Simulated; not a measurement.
YHg: several calculations on one system

### Vibrations

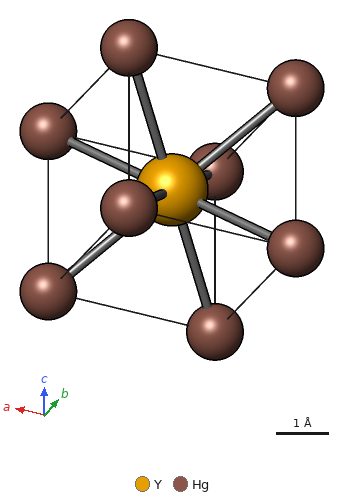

Normal modes of crystalline YHg at 0.98 times its rest volume, space group Pm-3m (No. 221), at the zone centre. The picture is a ball-and-stick view of the cell of the calculation, seen from a free direction.

The calculation used DFT LDA, scalar-relativistic, plane waves, PAW. (plane-wave cutoff 420 eV; k-point mesh 12 × 12 × 12; occupations fermi dirac; smearing width 0.15 eV; no spin polarisation)

The frequencies depend somewhat on the k-mesh and the smearing.

### Which optical modes does it have, at what frequencies, and is it stable there?

The calculation's cell holds 2 atoms, so there are 3 optical modes, in 1 level. The optical modes span T₁u. No level is unstable.

```
level  symmetry  frequency (cm⁻¹)         activity
    1       T₁u               111  infrared-active
```

In this calculation the crystal has no gap, so free carriers would screen its infrared response.

The displacement patterns (one member of each degenerate set):

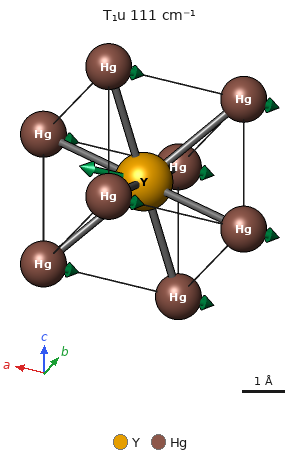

### Vibrations

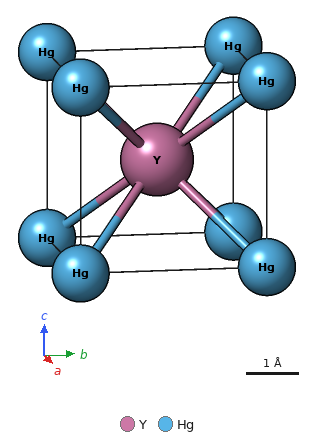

Lattice vibrations of a crystal of YHg at 1.02 times its rest volume, space group Pm-3m (No. 221), at the zone centre. A ball-and-stick model of the cell of the calculation, seen slightly off an axis.

These are results of an electronic-structure code, DFT LDA, scalar-relativistic, plane waves, PAW, not measurements.

Input file:
```yaml
crystal:
  lattice:
    - [3.6478693918, 0.0, 0.0]
    - [0.0, 3.6478693918, 0.0]
    - [0.0, 0.0, 3.6478693918]
  atoms:
    - { symbol: "Y", position: [0.5, 0.5, 0.5] }
    - { symbol: Hg, position: [0.0, 0.0, 0.0] }
basis:
  ecutwfc: 420
kpoints:
  mp_grid: { grid: [12, 12, 12] }
hamiltonian:
  xc: lda
scf:
  occupations: { method: fermi_dirac, width: 0.15 }
output:
  eigenvalues: true
phonons:
  method: dfpt
  eigenvectors: true
```

Run as
```bash
dft run input.yaml --threads 1 --pin off --max-ram 3072MiB --backend cpu --events-out ev --progress --plain --runs-dir out
```

The frequencies depend somewhat on the k-mesh and the smearing.

List the optical modes.

Answer. The calculation's cell holds 2 atoms, so there are 3 optical modes, in 1 level. The optical modes span T₁u. No level is unstable.

```csv
level,symmetry,frequency (cm⁻¹),activity
1,T₁u,99,infrared-active
```

In this calculation the crystal has no gap, so free carriers would screen its infrared response.

The modes drawn as arrows (one member of each degenerate set):

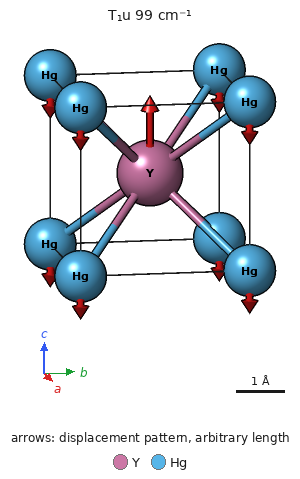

### One mode

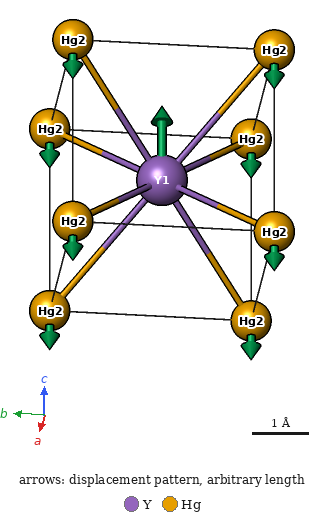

One vibrational mode of a crystal of YHg at the zone centre. The green arrows give the relative displacements of the atoms. The picture is a ball-and-stick view of the cell of the calculation, seen from a free direction.

Method: DFT LDA, scalar-relativistic, plane waves, PAW. Set-up: plane-wave cutoff 420 eV; k-point mesh 12 × 12 × 12; occupations fermi dirac; smearing width 0.15 eV; no spin polarisation.

The frequencies depend somewhat on the k-mesh and the smearing.

Q: What mode is this, and where does it lie in the spectrum?

A: This is the T₁u mode (triply degenerate; one member of the set is drawn) at 105 cm⁻¹, the only optical level, infrared-active by symmetry. The Y sublattice moves against the Hg sublattice, along c; the kinetic energy is shared as Y 69 %, Hg 31 %. In this calculation the crystal has no gap, so free carriers would screen its infrared response.

### One mode

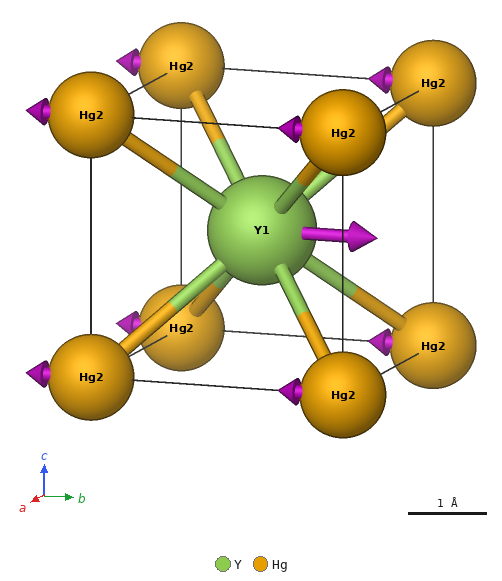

One vibrational mode of a crystal of YHg relaxed at 15 GPa at the zone centre. The purple arrows are the displacements of the atoms (eigenvector over the root of the mass), of arbitrary overall length and sign. Style: ball-and-stick. Shown: the cell of the calculation, slightly off an axis.

All numbers below come from an electronic-structure code, DFT LDA, scalar-relativistic, plane waves, PAW. Settings: plane-wave cutoff 420 eV; k-point mesh 12 × 12 × 12; occupations fermi dirac; smearing width 0.15 eV; target pressure 15 GPa; no spin polarisation.

The frequencies depend somewhat on the k-mesh and the smearing.

Describe the mode and give its frequency.

Answer. This is the T₁u mode (triply degenerate; one member of the set is drawn) at 146 cm⁻¹, the only optical level, infrared-active by symmetry. The Y sublattice moves against the Hg sublattice, along b; the kinetic energy is shared as Y 69 %, Hg 31 %. In this calculation the crystal has no gap, so free carriers would screen its infrared response.

### Softest mode

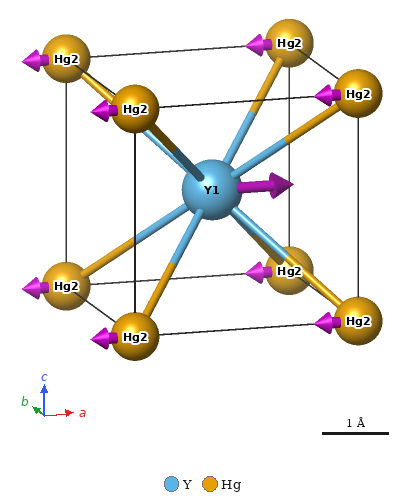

The lowest optical mode of solid YHg relaxed at 5 GPa, space group Pm-3m (No. 221), at the zone centre. Displacements are drawn as purple arrows; their common scale and sign are arbitrary. A ball-and-stick model of the cell of the calculation, seen slightly off an axis.

Method: DFT LDA, scalar-relativistic, plane waves, PAW. Settings: plane-wave cutoff 420 eV; k-point mesh 12 × 12 × 12; occupations fermi dirac; smearing width 0.15 eV; target pressure 5 GPa; no spin polarisation.

The frequencies depend somewhat on the k-mesh and the smearing.

Question: Is the structure stable against all modes at this point?

Answer: Yes: this softest mode has a real frequency, and so have all others here. That speaks for this wave vector alone: the rest of the zone isn't judged here. This is the T₁u mode (triply degenerate; one member of the set is drawn) at 15.0 meV, the only optical level, infrared-active by symmetry. The Y sublattice moves against the Hg sublattice, along a; the kinetic energy is shared as Y 69 %, Hg 31 %. In this calculation the crystal has no gap, so free carriers would screen its infrared response.

Timing: 5 timed runs behind this (LDA phonon) took 19 to 53 s of wall time each (median 25 s), on one thread of Arm Neoverse V2 or Intel Xeon 6975P-C (Granite Rapids). The hosts were shared, and the program was a development build.
